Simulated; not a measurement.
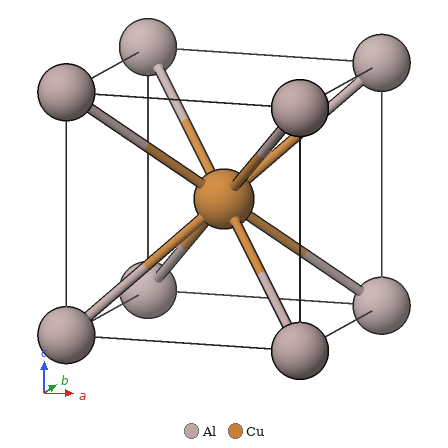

System: AlCu, space group Pm-3m (No. 221). The picture shows the cell.

Structure:
```
CELL_PARAMETERS angstrom
2.99751 0.00000 0.00000
0.00000 2.99751 0.00000
0.00000 0.00000 2.99751
ATOMIC_POSITIONS crystal
Al 0.00000 0.00000 0.00000
Cu 0.50000 0.50000 0.50000
```

Computed with an electronic-structure code: all atoms of one element of a crystal moved along a line, all else fixed, by plane-wave density functional theory with PAW datasets, free energies less that of the undisturbed cell; scalar-relativistic. Level: PBEsol, no spin polarisation.

```json
{"setting": "wave cutoff", "value": "420 eV"}
{"setting": "k mesh", "value": "16×16×16"}
{"setting": "occupations", "value": "Gaussian"}
{"setting": "smearing width", "value": "0.15 eV"}
{"setting": "k shift", "value": "(0, 0, 0) (mesh steps)"}
{"setting": "start", "value": "as given"}
{"setting": "moved element", "value": "Al"}
{"setting": "direction", "value": "(-1, 0, 0) (Cartesian unit vector)"}
```

The points at displacement −0.375, −0.125, 0.25 and 0.5 follow from computed ones by symmetry.

Predict the energy change and force along the direction (sum over moved atoms) against displacement. The displacement takes the values −0.5000, −0.3750, −0.2500, −0.1250, 0.0000, 0.0625, 0.1250, 0.1875, 0.2500, 0.3125, 0.3750, 0.4375, 0.5000 Å.

The energy rises on both sides of the starting structure, which is therefore the lowest of these points. The energy change is 0.4608 eV/cell at displacement −0.5000 Å and 0.4608 eV/cell at 0.5000 Å; the lowest computed point is at displacement 0.0000 Å (0.0000 eV/cell), and no other minimum shows. The force along the direction (sum over moved atoms) falls from 1.82 eV/Å at displacement −0.5000 Å to −1.82 eV/Å at 0.5000 Å, and changes sign near 0.00 Å. The harmonic force constant k (E = k x²/2 near the start) is 3.69 eV/Å².

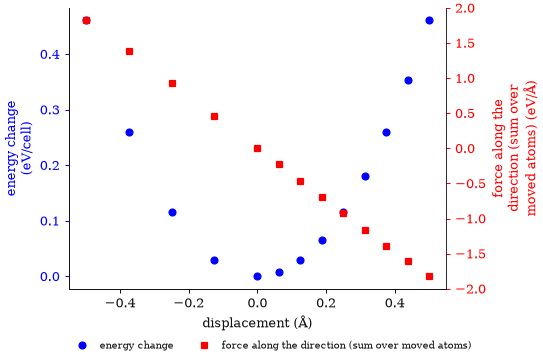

Caveats: reference crystal is not relaxed.

Timing: 9 of the runs behind this (PBEsol single point; inputs of 2 atoms) took 7.9 to 22 s of wall time each (median 14 s), on one thread of AMD EPYC 7R43 (Zen 3) or Intel Xeon Platinum 8259CL (Skylake/Cascade Lake). Launch command: `dft run input.yaml --threads 1 --pin off --max-ram 2560MiB --backend cpu --events-out ev --progress --plain --runs-dir out`. The hosts were shared with other jobs. The program was a development build.
